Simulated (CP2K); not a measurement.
**A series of single points on Ta**

System: Ta (Fm-3m, 1 atom in the cell).
Method: Kohn-Sham DFT of a periodic cell, r2SCAN, GTH-SCAN with UZH-TZVP basis, no spin polarisation (CP2K 2026.2).

The 6 runs differ only in the geometry, by an even scaling of the cell at fixed fractional positions. The structure derives from an entry of the Crystallography Open Database.

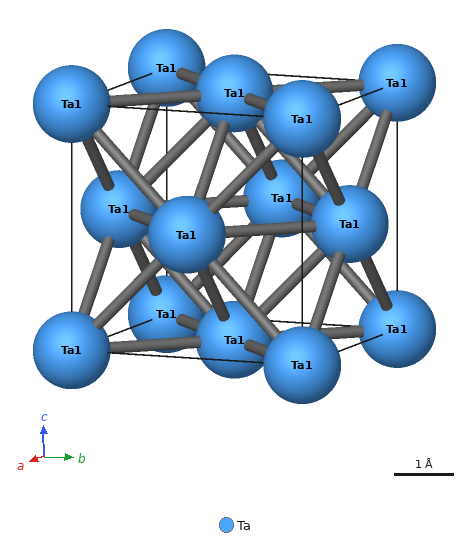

Figure 1. The structure of run 4 (ball-and-stick view of the cell 4 times as large as that of the calculation, set on its symmetry axes, seen slightly off an axis; atoms are numbered from 1 in the order of the input). An atom can appear more than once, as a periodic image.

**Input of run 4**
```
&GLOBAL
  PROJECT ta_eos
  RUN_TYPE ENERGY_FORCE
  PRINT_LEVEL LOW
&END GLOBAL
&FORCE_EVAL
  METHOD QS
  STRESS_TENSOR ANALYTICAL
  &DFT
    BASIS_SET_FILE_NAME BASIS_MOLOPT_UZH
    POTENTIAL_FILE_NAME POTENTIAL_UZH
    WFN_RESTART_FILE_NAME previous-RESTART.kp
    &MGRID
      CUTOFF 675
      REL_CUTOFF 60
      NGRIDS 5
    &END MGRID
    &QS
      METHOD GPW
      EPS_DEFAULT 1.0E-9
    &END QS
    &KPOINTS
      SCHEME MONKHORST-PACK 11 11 11
      GAMMA_CENTERED T
      SYMMETRY T
      SYMMETRY_BACKEND SPGLIB
    &END KPOINTS
    &SCF
      SCF_GUESS RESTART
      EPS_SCF 1.0E-6
      MAX_SCF 100
      ADDED_MOS 11
      CHOLESKY OFF
      EPS_EIGVAL 1.0E-7
      &DIAGONALIZATION ON
        ALGORITHM STANDARD
      &END DIAGONALIZATION
      &MIXING ON
        METHOD BROYDEN_MIXING
        ALPHA 0.4
        BETA 1.5
        NBUFFER 8
      &END MIXING
      &SMEAR ON
        METHOD FERMI_DIRAC
        ELECTRONIC_TEMPERATURE [K] 580.226
      &END SMEAR
    &END SCF
    &XC
      &XC_FUNCTIONAL
        &MGGA_X_R2SCAN
        &END MGGA_X_R2SCAN
        &MGGA_C_R2SCAN
        &END MGGA_C_R2SCAN
      &END XC_FUNCTIONAL
    &END XC
    &PRINT
      &KPOINTS ON
      &END KPOINTS
      &MULLIKEN ON
      &END MULLIKEN
      &MO ON
        ENERGIES T
        OCCUPATION_NUMBERS T
        &EACH
          QS_SCF 0
        &END EACH
        ADD_LAST NUMERIC
      &END MO
    &END PRINT
  &END DFT
  &SUBSYS
    &CELL
      A 3.0037527198 0.0000000000 0.0000000000
      B 1.5018763599 2.6013261620 0.0000000000
      C 1.5018763599 0.8671087207 2.4525538257
      PERIODIC XYZ
    &END CELL
    &COORD
      SCALED
      Ta  0.0000000000 0.0000000000 0.0000000000
    &END COORD
    &KIND Ta
      BASIS_SET TZVP-MOLOPT-SCAN-GTH-q13
      POTENTIAL GTH-SCAN-q13
    &END KIND
    &PRINT
      &ATOMIC_COORDINATES ON
      &END ATOMIC_COORDINATES
      &CELL ON
      &END CELL
    &END PRINT
  &END SUBSYS
  &PRINT
    &FORCES ON
    &END FORCES
    &STRESS_TENSOR ON
    &END STRESS_TENSOR
  &END PRINT
&END FORCE_EVAL
```

Command:
```bash
OMP_NUM_THREADS=1 cp2k.psmp -i ta_eos.inp -o ta_eos.out
```

Lattice vectors (Å) and fractional positions of run 4:
```
   3.003753    0.000000    0.000000
   1.501876    2.601326    0.000000
   1.501876    0.867109    2.452554
Ta  0.000000  0.000000  0.000000
```

Run 5 differs from it as follows:
```diff
-      A 3.0037527198 0.0000000000 0.0000000000
-      B 1.5018763599 2.6013261620 0.0000000000
-      C 1.5018763599 0.8671087207 2.4525538257
+      A 3.0232581541 0.0000000000 0.0000000000
+      B 1.5116290771 2.6182183636 0.0000000000
+      C 1.5116290771 0.8727394546 2.4684799461
```

**Results, with one run withheld**

```csv
run,volume per atom (Å³),"free energy per atom, from the lowest run given (meV)",pressure (GPa)
1,17.661,12.70,6.94
2,18.036,1.05,2.50
3,18.412,0.00,−1.54
4,19.164,24.40,−8.65
5,19.539,?,?
6,19.915,79.30,−14.58
```

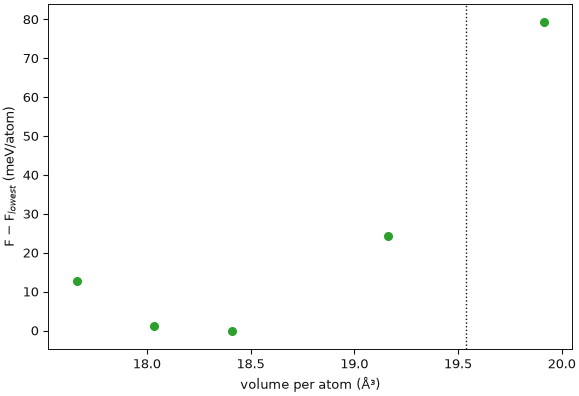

Figure 2. Free energy per atom of the runs given; the dotted line marks run 5.

Estimate the energy of run 5 from the others.

A cubic polynomial in V^(−2/3) (the Birch–Murnaghan form), fitted to the 5 runs given, misses them by at most 0.10 meV per atom. With x = V^(−2/3) − 0.14240 Å⁻², it reads F = 3.039 − 4341.1 x + 1.2358e+06 x² + 41496 x³ (meV per atom). At run 5 it gives 48.41 meV per atom, and the run itself gives 48.38. The slope of the fit gives a pressure −dF/dV of −11.75 GPa there, and the run prints −11.75 GPa. The fit has its minimum at 18.270 Å³ per atom, where V d²F/dV² gives 200 GPa: the bulk modulus at this level, since symmetry fixes the shape and the positions.

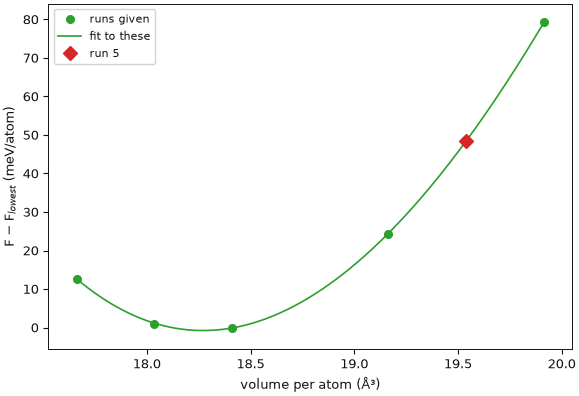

Figure 3. The fit and the withheld run.

**Some lines of the output (run 5)**
```
[...]
 CELL| Volume [angstrom^3]:                                            19.539376
 CELL_REF| Volume [angstrom^3]:                                        19.539376
                        Smear method:                                FERMI_DIRAC
  Step     Update method      Time    Convergence         Total energy    Change
  Fermi energy:                                                 0.43728356746115
  Total energy:                                               -58.01157938318738
  Total energy (extrapolated to T->0):                        -58.01138202508069
 MO| E(Fermi):            0.437284 a.u.         11.899091 eV
```

Notes: Spin–orbit coupling is left out, which matters for Ta.

Time and hardware: 6 timed runs behind this (r2SCAN single point) took 2.2 to 2.7 min of wall time each (median 2.3 min), on one thread of AMD EPYC 7R43 (Zen 3). The hosts were shared, so the times are rough.
